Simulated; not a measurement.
RbBr

```
Rb Br
1.0
     3.39323   -3.39323    0.00000
     3.39323    3.39323    0.00000
     0.00000    0.00000    6.85500
Rb Br
2 2
Direct
  0.00000 0.00000 0.00000
  0.50000 0.50000 0.50000
  0.50000 0.50000 0.00000
  0.00000 0.00000 0.50000
```

Space group I4/mmm; changed on purpose from its base cell (equal xx and yy strain of -1 %, PAW files).

These are results of an electronic-structure code, DFT, PBEsol, PAW with the program's default frozen-core files, scalar-relativistic, not measurements.

Question: Predict the valence pseudo-density and electron localisation function between the atoms.

Answer: Rb–Br (3.39 Å): the density is about 0.09 e/Å³ at the midpoint; the ELF is about 0.10 at the midpoint (an ionic contact with no shared pair).

Question: Metal or insulator at this level of theory?

Answer: It is gapped, with a Kohn–Sham gap of 4.3 eV at the computed k-points, an upper bound to the gap of this method.

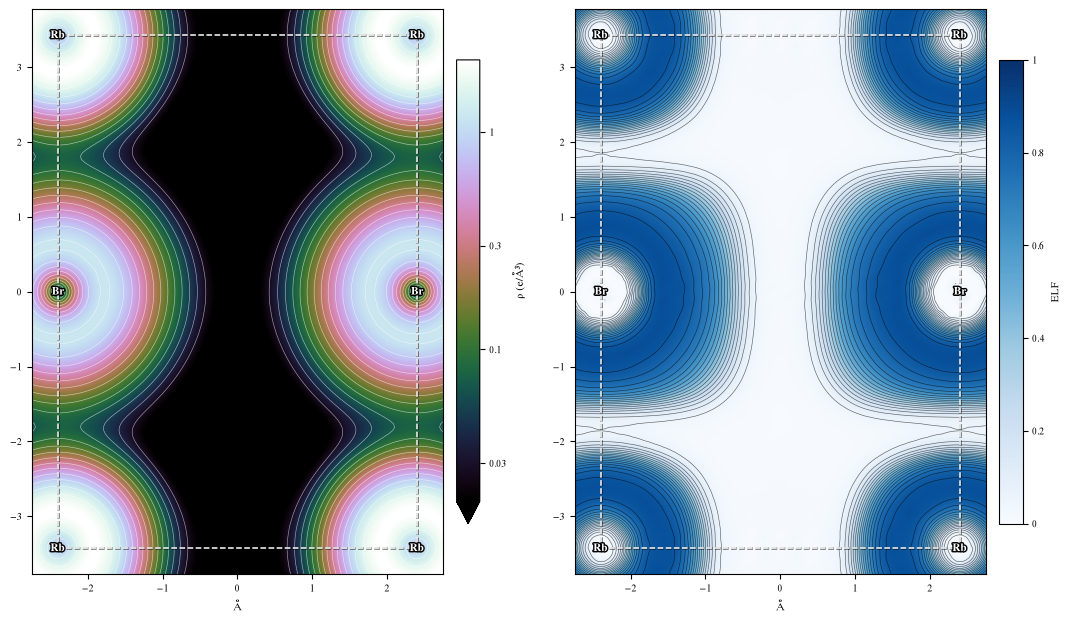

Computed valence pseudo-density and electron localisation function on the (100) plane of the conventional cell, in this order. 

The density is the valence pseudo-density of a PAW calculation; it isn't the true density close to the nuclei.

Run time: the run behind this (2 atoms in its input) took 4.2 s of wall time on one thread of Arm Neoverse V2, with a peak memory of 0.38 GiB. The command was `dft run input.yaml --threads 1 --pin off --max-ram 3072MiB --backend cpu --events-out ev --progress --plain --runs-dir out`. The host was shared, so the time is rough. The program was a development build.
